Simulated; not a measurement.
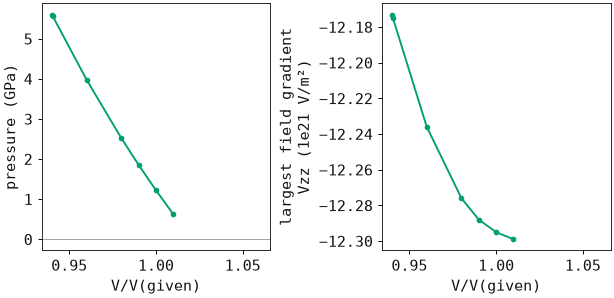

The picture above shows the pressure and largest field gradient Vzz against V/V(given) for Bi, space group C2/m (No. 12).

Cell as given: a = 4.524 Å, b = 4.524 Å, c = 3.300 Å, α = 104.90°, β = 104.90°, γ = 84.97°; 2 atoms.

Computed with an electronic-structure code: periodic Kohn-Sham DFT of a crystal at fixed atoms, scaled to the stated factor times the given cell; pressure positive in compression. Level: PBEsol, no spin-orbit coupling.

| setting | value |
| --- | --- |
| method | all-electron PAW |
| relativity | scalar |
| k mesh | 8×8×11 |
| occupations | Fermi–Dirac |
| smearing width | 0.05 eV |
| nucleus | Gaussian |

V(given) is 31.53 Å³/atom.

The points at V/V(given) 1.0200, 1.0400 and 1.0600 are left out of the plot. What values does the calculation give there?

```tsv
V/V(given)	pressure (GPa)	largest field gradient Vzz (1e21 V/m²)
1.0200	0.058	-12.299
1.0400	-0.983	-12.294
1.0600	-1.915	-12.281
```

Keep in mind: field gradient without spin-orbit coupling on heavy atoms; no gap: field gradients move with the k mesh; no spin-orbit coupling on heavy atoms; the atomic fractions, and in a volume scan the shape, are frozen while scaling, which makes layered, chain and framework solids too stiff.

Run times: 10 timed runs behind this (inputs of 2 atoms) took 25 to 32 s of wall time each (median 25 s), on one thread of Arm Neoverse V1. Launch command: `dft run input.yaml --threads 1 --pin off --max-ram 3072MiB --backend cpu --events-out ev --progress --plain --runs-dir out`. The hosts were shared, and the program was a development build.
